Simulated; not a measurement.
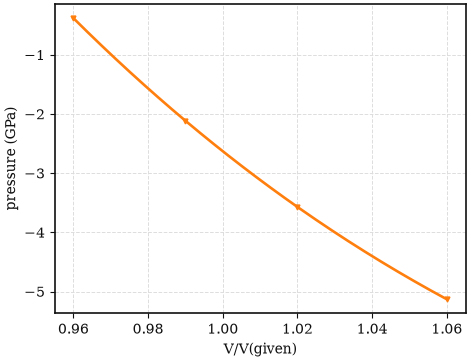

Plotted: pressure against V/V(given).

How it was computed, with an electronic-structure code: periodic Kohn-Sham DFT of a crystal at fixed atoms, scaled to the stated factor times the given cell; pressure positive in compression, energy less spherical unpolarised free atoms. Level: LDA.

Question: For which of these solids was it computed?
A. BaSi₂, P-3m1 (No. 164), 25.2 Å³/atom
B. NbRh₃, Pm-3m (No. 221), 14.3 Å³/atom
C. ZnO, P6_3mc (No. 186), 11.9 Å³/atom

Answer: A, BaSi₂: pressure from −5.131 GPa to −0.383 GPa. The others give: ZnO, pressure from −13.6 GPa to 2.2 GPa; NbRh₃, pressure from −21.2 GPa to 3.8 GPa.

For BaSi₂, limits of the calculation: field gradient without spin-orbit coupling on heavy atoms; no gap: field gradients move with the k mesh; no spin-orbit coupling on heavy atoms; the volumes run don't bracket the minimum of the energy, so any equilibrium value is extrapolated; the atomic fractions, and in a volume scan the shape, are frozen while scaling, which makes layered, chain and framework solids too stiff.

For NbRh₃, limits of the calculation: field gradient without spin-orbit coupling on heavy atoms; no gap: field gradients move with the k mesh.

For ZnO, limits of the calculation: PAW files made with PBE; the atomic fractions, and in a volume scan the shape, are frozen while scaling, which makes layered, chain and framework solids too stiff.

Timing: 17 timed runs behind this (inputs of 3 to 4 atoms) needed 6.7 to 43 s of wall time each (median 17 s), on one thread of Arm Neoverse V1 or Arm Neoverse V2. Launch command of the longest: `dft run input.yaml --threads 1 --pin off --max-ram 6144MiB --backend cpu --events-out ev --progress --plain --runs-dir out`. The hosts were shared, so the times are rough. The program was a development build.
